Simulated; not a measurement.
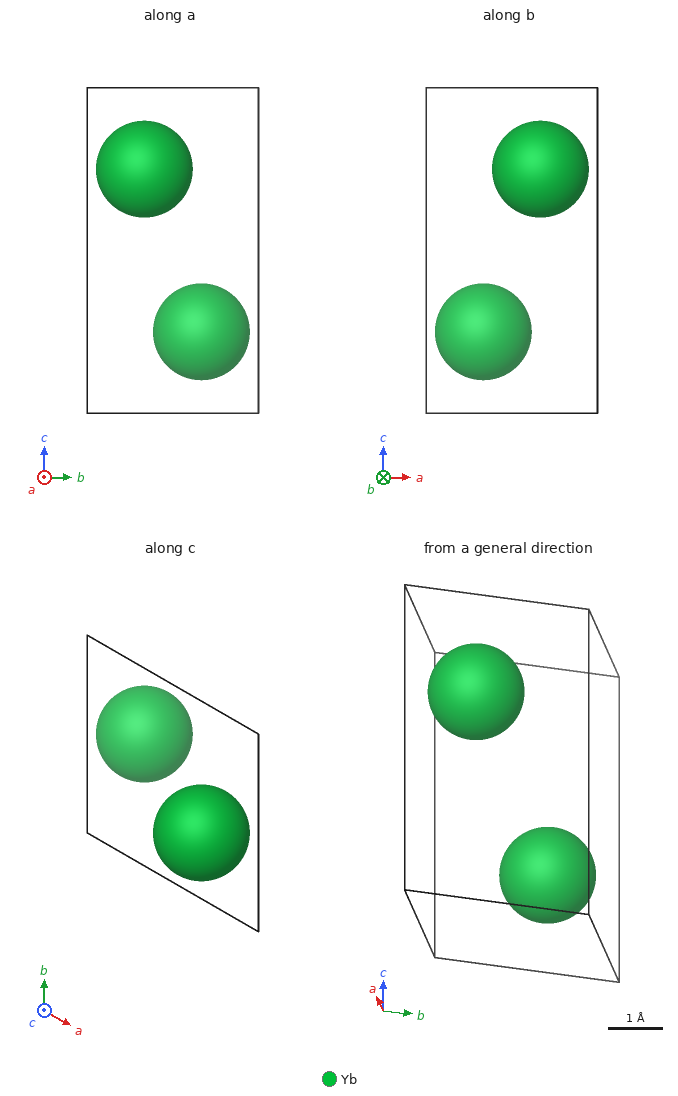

Structure drawing (spheres-only), viewed along the a axis, along the b axis, along the c axis and from a general direction. The edges of the conventional unit cell are marked.

### Give the number of atoms in the outlined cell.

2 (ytterbium), counting shared atoms by their share.

### What are the crystal system and the lattice centring?

Primitive hexagonal.

### Determine the space group.

P6_3/mmc (No. 194), with Yb on 2c.

### Identify the structure type.

Hexagonal close-packed (Mg type).

The model was built from a structure as deposited in the Crystallography Open Database. The cell was then strained or its atoms displaced on purpose. The program was used for an electronic-structure calculation on it.

The run behind this (2 atoms in its input) took 64 s of wall time on one thread of Intel Xeon 6975P-C (Granite Rapids), with a peak memory of 0.68 GiB. The host was shared with other jobs. The program was a development build.
